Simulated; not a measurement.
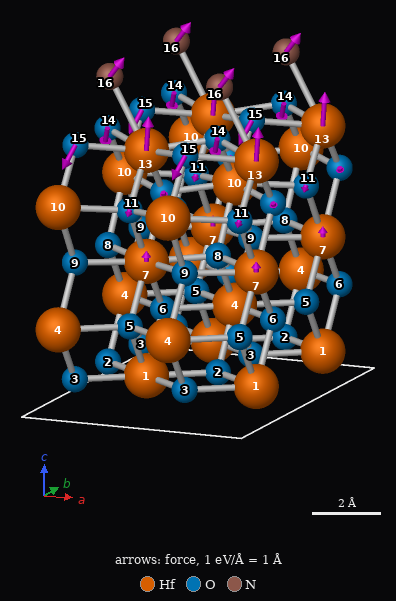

Starting geometry of a slab of composition Hf$_{5}$NO$_{10}$ (cut from the Fm-3m phase) with the computed forces as purple arrows. Style: ball-and-stick. Shown: the 2 × 2 repeat of the cell, outlined in the plane, without the vacuum (origin shifted), slightly off an axis.

Case: N put at a hollow O-O-Hf site. The slab is the (1 1 0) face of HfO2 with N on it. 6 atoms are held fixed.

Computed with DFT PBEsol, scalar-relativistic, plane waves, PAW. (plane-wave cutoff 420 eV; k-point mesh 8 × 5 × 1; occupations gaussian; smearing width 0.05 eV; collinear spin; dipole correction; atoms relaxed in a fixed cell; force threshold 0.03 eV/Å; at most 70 steps)

Question: Is this structure relaxed? If not, where do the atoms go?

Answer: It isn't relaxed: the largest force vector, on a Hf atom, is 1.06 eV/Å. The final displacements follow the starting forces only in part (cosine between the two patterns 0.36). The energy falls by 0.312 eV per cell of the calculation in 9 accepted moves (10 points after the start). The largest force component left free by the constraints goes from 1.1 to 0.0092 eV/Å. The line search rejected the trial step at point 6 of the run, counted from 0. The atom that moves furthest is the N atom (1.21 Å at 80° to the normal (+c side)). Largest moves by element: N 1.21 Å, Hf 0.06 Å, O 0.02 Å. The cell doesn't change. Some distances before and after: Hf–N 2.465 → 2.318 Å, Hf–O 2.013 → 2.062 Å, Hf–O 2.239 → 2.202 Å, Hf–Hf 3.380 → 3.413 Å. The run may lie on a higher electronic state than the lowest, so the end point isn't shown to be the ground-state structure. Cost: 39 min on 2 threads of Intel(R) Xeon(R) Platinum 8259CL CPU @ 2.50GHz (Skylake/Cascade Lake), with other jobs on the host, peak memory 2 GiB.

Limits of the set-up: the periodic images lie only 3.6 Å apart, so the values are limited by the cell's size.
